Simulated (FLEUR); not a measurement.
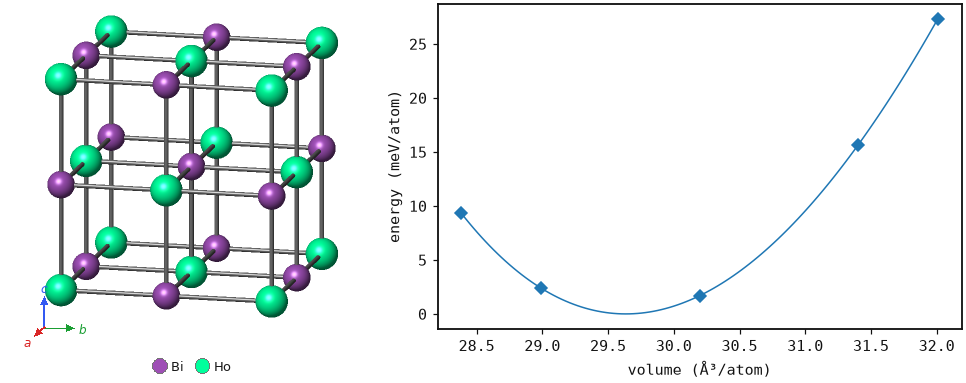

The picture above shows the energy against volume for HoBi, space group Fm-3m (No. 225). The conventional cell is drawn beside the plot.

Starting cell:
```
CELL_PARAMETERS angstrom
0.00000 3.11400 3.11400
3.11400 0.00000 3.11400
3.11400 3.11400 0.00000
ATOMIC_POSITIONS crystal
Bi 0.50000 0.50000 0.50000
Ho 0.00000 0.00000 0.00000
```

Calculation (FLEUR MaX-R8.1 (later development tree)): all-electron LAPW DFT, collinear spins; energies at scaled volumes of the given cell, shape and fractions fixed, counted from the fit's minimum, third-order Birch-Murnaghan fit. Level: LDA, collinear spin, no spin-orbit coupling.

k mesh 7×7×7; occupations Fermi–Dirac; smearing width 0.05 eV; potentials all electron; program settings basis FLAPW, kmax 4.1 1/bohr.

This calculation gives: equilibrium volume 29.64 Å³/atom and bulk modulus 52.5 GPa.

Now the level changes from LDA to AM05. How do these quantities change?

The equilibrium volume rises from 29.64 to 31.19 Å³/atom (+5.2 %) and the bulk modulus falls from 52.5 to 44.7 GPa (−15 %).

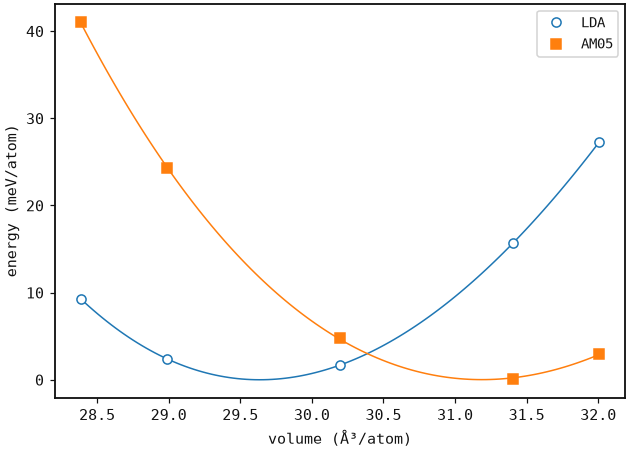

The two results together.

For both, limits of the calculation: may lie on a higher state; spin-orbit coupling left out, heavy elements.

V0 and the bulk modulus come from third-order Birch–Murnaghan fits.
